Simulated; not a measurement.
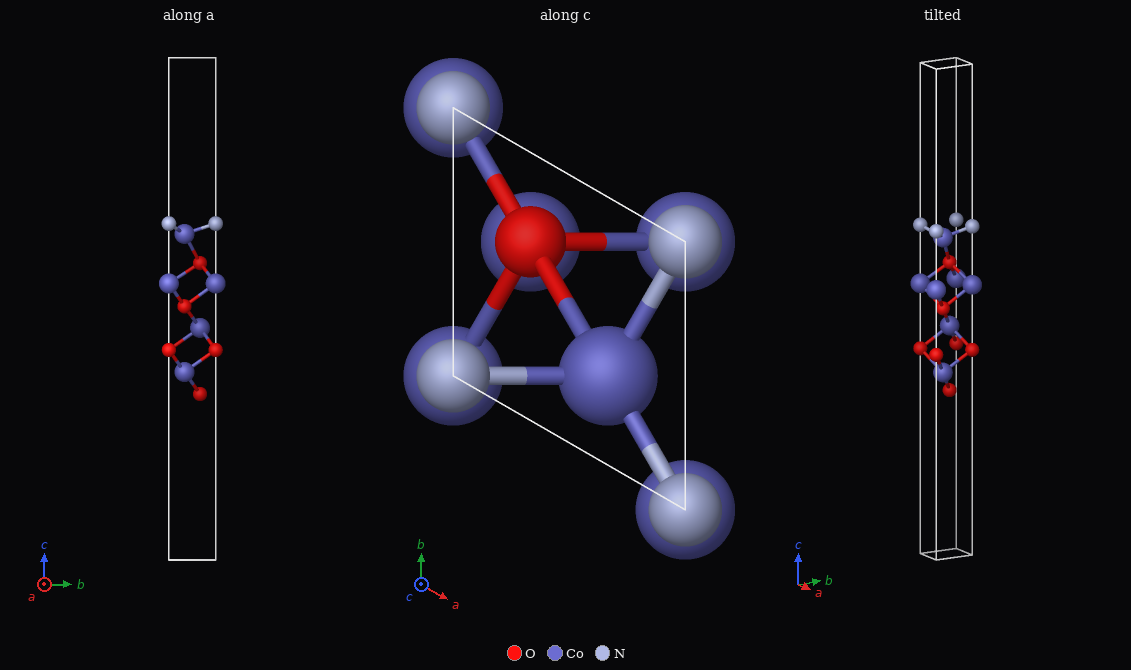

Crystal structure, ball-and-stick style, seen along the a axis, along the c axis and slightly off an axis. The box is the simulation cell; atoms on or close to its faces, edges and corners are drawn wherever they repeat.

The formula is Co4NO4. It has 9 atoms to the cell (4 Co, 1 N, 4 O). N is linked to three Co in a trigonal pyramidal arrangement. The coordination, counted out to bonding distance, is Co 6 and O 3 to 6 (mean 5.2). The contacts within bonding distance build Co4NO4 layers parallel to (001).

The model was built from a structure based on an entry of the Crystallography Open Database, from which, or from its relaxed cell, a slab was cut and an adsorbate added. The atoms were relaxed in a fixed cell with DFT PBEsol, scalar-relativistic, plane waves, PAW, but for four held in place.

Some atoms or directions were held in place while the rest relaxed, and force components of up to 4.8 eV/Å remain.

Cost: the PBEsol relaxation behind this (9 atoms in its input) needed 5.2 min on 2 threads of Intel Xeon Platinum 8259CL (Skylake/Cascade Lake), with a peak memory of 0.84 GiB. The host was shared, and the program was a development build.
